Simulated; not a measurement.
A series of calculations on LiSi₃₂ and related structures

### Relaxation

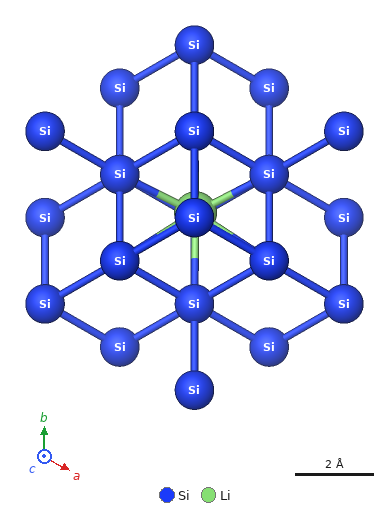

This is the input geometry for a relaxation of a defect cell of composition LiSi$_{32}$ (cell charge +1). The picture is a ball-and-stick view of the atoms within 5.8 Å of the atom that moves most (axes of the cell of the calculation), seen along the c axis.

Case: Li interstitial, charge +1, atoms relaxed.

Theory: DFT PBEsol, scalar-relativistic, plane waves, PAW.

The input:
```yaml
crystal:
  lattice:
    - [-5.4338342044, -5.4338342044, 5.4338342044]
    - [5.4338342044, -5.4338342044, -5.4338342044]
    - [5.4338342044, 5.4338342044, 5.4338342044]
  atoms:
    - { symbol: Si, position: [0.25, 0.75, 0.75] }
    - { symbol: Si, position: [0.0, 0.75, 0.0] }
    - { symbol: Si, position: [0.5, 0.5, 0.75] }
    - { symbol: Si, position: [0.25, 0.5, 0.0] }
    - { symbol: Si, position: [0.0, 0.5, 0.25] }
    - { symbol: Si, position: [0.75, 0.75, 0.25] }
    - { symbol: Si, position: [0.5, 0.75, 0.5] }
    - { symbol: Si, position: [0.0, 0.0, 0.75] }
    - { symbol: Si, position: [0.75, 0.25, 0.75] }
    - { symbol: Si, position: [0.5, 0.25, 0.0] }
    - { symbol: Si, position: [0.25, 0.25, 0.25] }
    - { symbol: Si, position: [0.0, 0.25, 0.5] }
    - { symbol: Si, position: [0.75, 0.5, 0.5] }
    - { symbol: Si, position: [0.75, 0.0, 0.0] }
    - { symbol: Si, position: [0.5, 0.0, 0.25] }
    - { symbol: Si, position: [0.25, 0.0, 0.5] }
    - { symbol: Si, position: [0.25, 0.75, 0.5] }
    - { symbol: Si, position: [0.0, 0.75, 0.75] }
    - { symbol: Si, position: [0.5, 0.5, 0.5] }
    - { symbol: Si, position: [0.25, 0.5, 0.75] }
    - { symbol: Si, position: [0.0, 0.5, 0.0] }
    - { symbol: Si, position: [0.75, 0.75, 0.0] }
    - { symbol: Si, position: [0.5, 0.75, 0.25] }
    - { symbol: Si, position: [0.0, 0.0, 0.5] }
    - { symbol: Si, position: [0.75, 0.25, 0.5] }
    - { symbol: Si, position: [0.5, 0.25, 0.75] }
    - { symbol: Si, position: [0.25, 0.25, 0.0] }
    - { symbol: Si, position: [0.0, 0.25, 0.25] }
    - { symbol: Si, position: [0.75, 0.5, 0.25] }
    - { symbol: Si, position: [0.75, 0.0, 0.75] }
    - { symbol: Si, position: [0.5, 0.0, 0.0] }
    - { symbol: Si, position: [0.25, 0.0, 0.25] }
    - { symbol: Li, position: [0.0036714962, 0.0158743384, 0.0126860394] }
total_charge: 1
basis:
  ecutwfc: 420
  xc_grid: 2
kpoints:
  mp_grid: { grid: [2, 2, 2], shift: [0.5, 0.5, 0.5] }
hamiltonian:
  xc: pbesol
scf:
  occupations: { method: gaussian, width: 0.02 }
output:
  forces: true
  stress: false
  eigenvalues: true
  write_density: true
  write_potential: true
  elf: true
  volumetric_format: npy
relax:
  adjacent_minimum: "off"
  f_tol: 0.02
  max_steps: 60
```

Command:
```bash
dft run input.yaml --threads 8 --pin off --max-ram 20480MiB --backend cpu --events-out ev --progress --plain --runs-dir out
```

Question: Predict the outcome.

Answer: Li33 moves most: 0.14 Å roughly along [−1 −3 −2]. By element the largest moves are Li 0.14 Å, Si 0.09 Å. The cell doesn't change. Some distances before and after: Si11–Li33 2.254 → 2.436 Å, Si28–Li33 2.582 → 2.727 Å, Si14–Li33 2.301 → 2.436 Å, Si18–Li33 2.852 → 2.729 Å. Bond angles that change, for instance: Si22–Si14–Li33 72.7° → 68.9°, Si32–Si11–Li33 72.3° → 68.9°, Si8–Si27–Si11 109.5° → 112.8°. After 3 geometry steps the energy has fallen by 0.229 eV per cell of the calculation. The largest force component goes from 0.85 to 0.002 eV/Å. Cost: 22 s on 8 threads of Intel(R) Xeon(R) Platinum 8375C CPU @ 2.90GHz (Ice Lake), on a shared host, peak memory 1.5 GiB.

The end point in the same view:

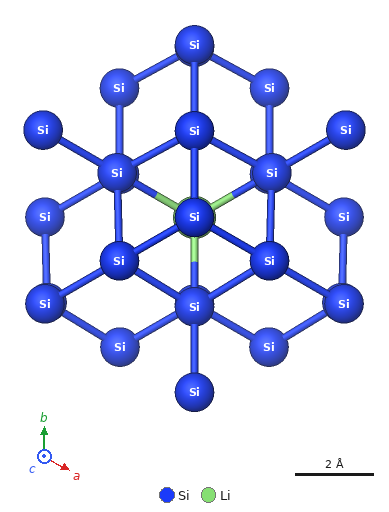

Limits of the set-up: the cell is charged, on a uniform background, and energies carry no finite-size correction.

### Relaxation

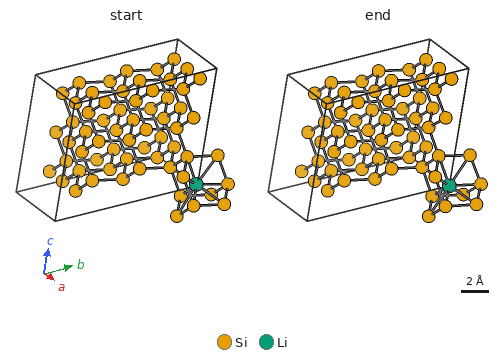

The structure of a defect cell of composition LiSi54 (cell charge +1) before (left) and after (right) a relaxation, at one scale.

A ball-and-stick model of the cell of the calculation, seen slightly off an axis.

Case: Li interstitial, charge +1, atoms relaxed.

All numbers below come from DFT PBE, scalar-relativistic, plane waves, PAW. Set-up: plane-wave cutoff 420 eV; k-point mesh 2 × 2 × 2; occupations gaussian; smearing width 0.02 eV; no spin polarisation; atoms relaxed in a fixed cell; force threshold 0.02 eV/Å; at most 60 steps.

Q: Describe what moved and what it gained.

A: The largest move is that of the Li atom, 0.14 Å along [2 1 −2]. Largest moves by element: Li 0.14 Å, Si 0.08 Å. The cell stays as it was. Among the contacts that change: Li–Si 2.270 → 2.444 Å, Li–Si 2.600 → 2.753 Å, Li–Si 2.317 → 2.444 Å, Li–Si 2.871 → 2.755 Å. Bond angles that change, for instance: Si–Si–Li 73.5° → 69.2°, Si–Si–Si 109.5° → 106.3°, Si–Si–Li 72.3° → 69.2°. The energy falls by 0.238 eV per cell of the calculation in 3 geometry steps. Largest force component: 0.81 eV/Å at the start, 0.0045 eV/Å at the end. The run took 34 s on 8 threads of Intel(R) Xeon(R) Platinum 8488C (Sapphire Rapids), on a shared host, peak memory 7.5 GiB.

Limits of the set-up: the cell is charged, on a uniform background, and energies carry no finite-size correction.

### Path

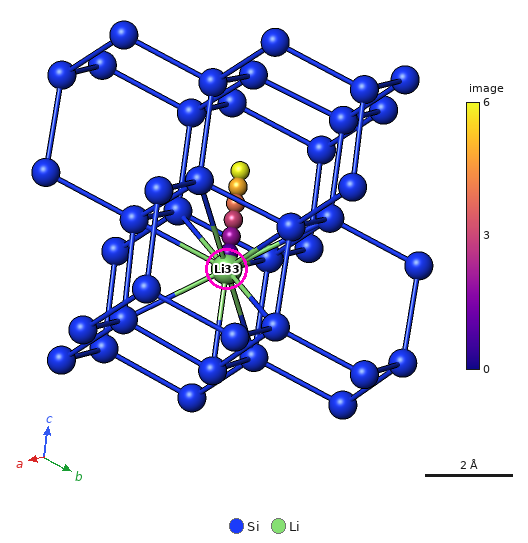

A search for the minimum-energy path of a defect cell of composition LiSi32 (cell charge +1) (33 atoms in the cell) by the nudged elastic band. Images are numbered from 0 (start) to 6 (end). The start is drawn whole; smaller spheres mark the moving atoms (Li) in the later images, joined by lines and coloured by the number of the image. Style: ball-and-stick. Shown: the atoms within 5.4 Å of the middle of the path, slightly off an axis. The moving atom is ringed, with any periodic copies. Bonds to atoms that aren't drawn are left out.

Theory: DFT PBEsol, scalar-relativistic, plane waves, PAW. Set-up: plane-wave cutoff 420 eV; k-point mesh 2 × 2 × 2; Gaussian smearing 0.02 eV; 5 movable images; climbing image.

Describe the path and its energy.

Answer. The Li atom travels furthest, 2.35 Å from end to end, along +c, on a straight line. At the highest image its nearest neighbour (Si) is 2.35 Å away, against 2.44 Å at the start, and the surrounding atoms stand up to 0.05 Å off the mean of their end positions. The barrier is about 0.66 eV in both directions, with image 3 at the top; the ends have the same energy. The band converged in 3 iterations. The largest component of the band force went from 0.77 to 0.014 eV/Å. The climbing image converged on the top of the path. Its curvatures weren't checked.

Limits of the set-up: the cell is charged, on a uniform background, and energies carry no finite-size correction.

The run took 76 s on 8 threads of Intel(R) Xeon(R) Platinum 8375C CPU @ 2.90GHz (Ice Lake), on a shared host, peak memory 3 GiB.
